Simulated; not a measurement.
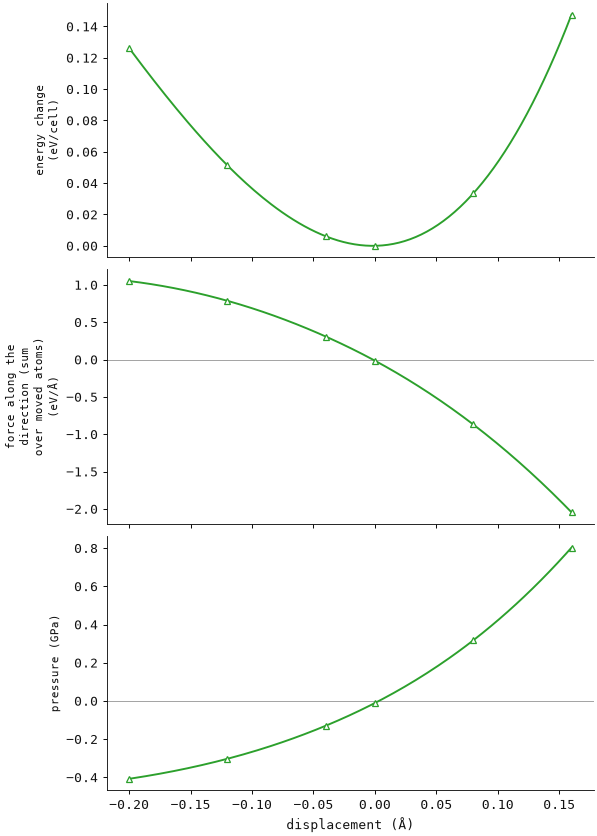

Plotted: energy change, force along the direction (sum over moved atoms) and pressure against displacement for Ge, space group Ia-3 (No. 206).

Structure:
```
CELL_PARAMETERS angstrom
-3.48417 3.48417 3.48417
3.48417 -3.48417 3.48417
3.48417 3.48417 -3.48417
ATOMIC_POSITIONS crystal
Ge 0.50000 0.00000 0.79890
Ge 0.79890 0.50000 0.00000
Ge 0.00000 0.79890 0.50000
Ge 0.70110 0.70110 0.70110
Ge 0.50000 0.00000 0.20110
Ge 0.20110 0.50000 0.00000
Ge 0.00000 0.20110 0.50000
Ge 0.29890 0.29890 0.29890
```

Computed with an electronic-structure code: one atom of a crystal moved along a line, all else fixed, by plane-wave density functional theory with PAW datasets, free energies less that of the undisturbed cell, pressure positive in compression; scalar-relativistic. Level: r2SCAN, no spin polarisation.

wave cutoff 500 eV; k mesh 8×8×8; occupations Gaussian; smearing width 0.15 eV; k shift (0, 0, 0) (mesh steps); start relaxed; moved atom 1; direction (0.5774, 0.5774, −0.5774) (Cartesian unit vector).

**Is the starting structure at a minimum along this coordinate?**

Yes: the energy rises on both sides of the starting structure, which is therefore a minimum along this path.

**How does the force along the direction (sum over moved atoms) vary with displacement?**

It falls from 1.05 eV/Å at displacement −0.20 Å to −2.05 eV/Å at 0.16 Å, and changes sign near 0.00 Å.

The computed values:

```csv
displacement (Å),energy change (eV/cell),force along the direction (sum over moved atoms) (eV/Å),pressure (GPa)
-0.20,0.1262,1.05,-0.408
-0.12,0.0513,0.79,-0.303
-0.04,0.0061,0.31,-0.130
0.00,0.0000,-0.02,-0.011
0.08,0.0334,-0.87,0.317
0.16,0.1476,-2.05,0.803
```

Timing: 6 of the runs behind this (r2SCAN single point; inputs of 8 atoms) took 19 to 72 s of wall time each (median 71 s), on 2 threads of Arm Neoverse V2. Launch command: `dft run input.yaml --threads 2 --pin off --max-ram 5120MiB --backend cpu --events-out ev --progress --plain --runs-dir out`. The hosts were shared with other jobs. The program was a development build.
